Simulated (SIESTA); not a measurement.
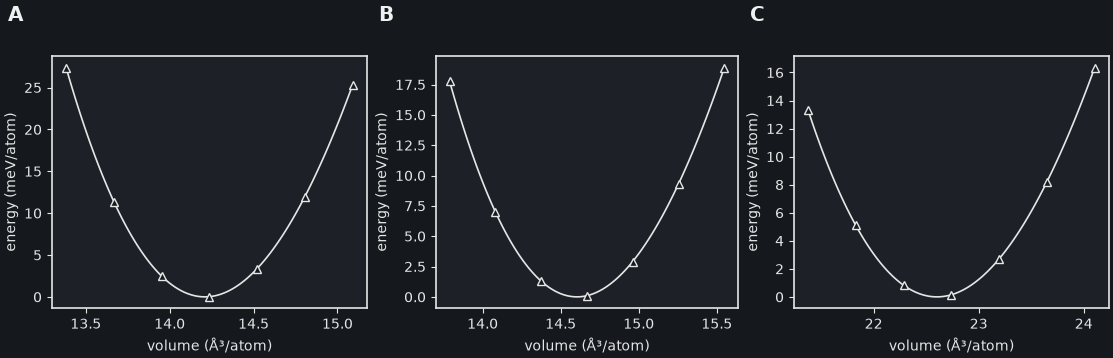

Each panel shows the energy against volume for one of these solids: MgS, F-43m (No. 216); Si, P6/mmm (No. 191); SiO₂, P4_32_12 (No. 96).

Method: DFT in numerical atomic orbitals with pseudopotentials, no spin polarisation; energies at scaled volumes of the given cell, shape and fractions fixed, counted from the fit's minimum, third-order Birch-Murnaghan fit (SIESTA 5.4.2). Level: LDA.

> Which panel belongs to which solid?

A is SiO₂ (energy from 0.03 meV/atom to 27.39 meV/atom, V0 14.21 Å³/atom, B0 165 GPa); B is Si (energy from 0.10 meV/atom to 18.90 meV/atom, V0 14.6 Å³/atom, B0 112 GPa); C is MgS (energy from 0.14 meV/atom to 16.35 meV/atom, V0 22.6 Å³/atom, B0 58.4 GPa).

For MgS, limits of the calculation: mulliken charges mean little with such far-reaching orbitals.

For Si, limits of the calculation: mulliken charges mean little with such far-reaching orbitals; the atomic fractions, and in a volume scan the shape, are frozen while scaling, which makes layered, chain and framework solids too stiff.

For SiO₂, limits of the calculation: mulliken charges mean little with such far-reaching orbitals; the atomic fractions, and in a volume scan the shape, are frozen while scaling, which makes layered, chain and framework solids too stiff.

Time and hardware: 3 timed runs behind this (LDA equation of state) took 2.2 to 51 min of wall time each, on one thread of various Arm Neoverse and Intel Xeon processors. The hosts were shared with other jobs.
